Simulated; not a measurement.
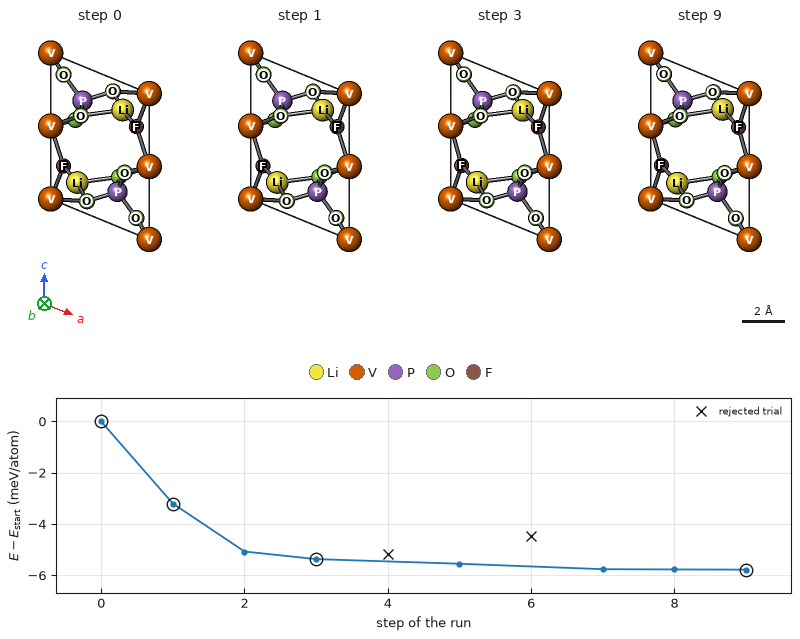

Frames of a relaxation of solid LiVPO4F (set up in P-1), marked on the history of the run. Style: ball-and-stick. Shown: the cell of the calculation, along the b axis.

Theory: DFT, PBE, plane-wave PAW, default files, scalar-relativistic.

Input file:
```yaml
crystal:
  lattice:
    - [5.2377348275, 0.0, 0.0]
    - [-0.7322714658, 5.3414430468, 0.0]
    - [-2.3864864848, -2.5055003308, 6.5718911137]
  atoms:
    - { symbol: Li, position: [0.26994, 0.6157665, 0.187594] }
    - { symbol: Li, position: [0.73006, 0.3842335, 0.812406] }
    - { symbol: V, position: [0.0, 0.0, 0.0] }
    - { symbol: V, position: [0.0, 0.0, 0.5] }
    - { symbol: P, position: [0.322465, 0.6407815, 0.762837] }
    - { symbol: P, position: [0.677535, 0.3592185, 0.237163] }
    - { symbol: O, position: [0.306804, 0.341446, 0.656429] }
    - { symbol: O, position: [0.693196, 0.658554, 0.343571] }
    - { symbol: O, position: [0.367811, 0.248846, 0.086557] }
    - { symbol: O, position: [0.632189, 0.751154, 0.913443] }
    - { symbol: O, position: [0.749062, 0.214043, 0.3889705] }
    - { symbol: O, position: [0.250938, 0.785957, 0.6110295] }
    - { symbol: O, position: [0.130308, 0.665756, 0.8885495] }
    - { symbol: O, position: [0.869692, 0.334244, 0.1114505] }
    - { symbol: F, position: [0.130261, 0.9264825, 0.262582] }
    - { symbol: F, position: [0.869739, 0.0735175, 0.737418] }
kpoints:
  mp_grid: { grid: [5, 4, 3] }
scf:
  occupations: { method: fermi_dirac, width: 0.02 }
hamiltonian:
  xc: pbe
  pseudopotentials: { kind: paw }
output:
  forces: true
  stress: true
  populations: true
  efg:
    quadrupole_moments_barn: { Li: -0.0401, V: -0.052, O: -0.02558 }
    contact_densities: true
relax:
  f_tol: 0.02
  max_steps: 60
```

Launched with:
```bash
dft run input.yaml --threads 1 --pin off --max-ram 3072MiB --backend cpu --events-out ev --progress --plain --runs-dir out
```

**Describe the path.**

The largest moves, 0.13 Å, are those of F15 and F16. F15 goes along [−2 1 0]. Largest moves by element: F 0.13 Å, O 0.06 Å, Li 0.04 Å, P 0.02 Å. V stays in place. The cell doesn't change. Among the contacts that change: Li1–F15 1.925 → 2.025 Å, V4–F15 2.043 → 1.983 Å, Li1–O13 2.213 → 2.155 Å, Li1–O14 2.212 → 2.259 Å. Bond angles that change, for instance: V3–F16–V4 131.9° → 138.6°, O11–V4–F15 92.0° → 88.2°, O11–V4–F16 88.0° → 91.8°. The space group stays P-1 (No. 2). The energy falls by 5.8 meV per atom in 7 accepted moves (9 points after the start). Largest force component: 0.57 eV/Å at the start, 0.011 eV/Å at the end. The line search rejected the trial steps at points 4, 6 of the run, counted from 0. From step 0 to 1: F atoms move most (0.03 Å), energy −3.2 meV per atom. From step 1 to 3: F atoms move most (0.08 Å), energy −2.2 meV per atom. From step 3 to 9: Li atoms move most (0.05 Å), energy −0.4 meV per atom.

```csv
step,"E − E(0), meV/atom","largest force component, eV/Å",note
0,0.00,0.5732,
1,-3.20,0.3628,
2,-5.07,0.1542,
3,-5.36,0.0711,
4,-5.16,0.2878,rejected
5,-5.55,0.0506,
6,-4.48,0.3621,rejected
7,-5.76,0.0221,
8,-5.77,0.0225,
9,-5.77,0.0111,
```

Cost: the run behind this (16 atoms in its input) needed 12 min on one thread of Intel Xeon at 2.5 GHz (Skylake/Cascade Lake), with a peak memory of 0.69 GiB. The host was shared with other jobs. The program was a development build.
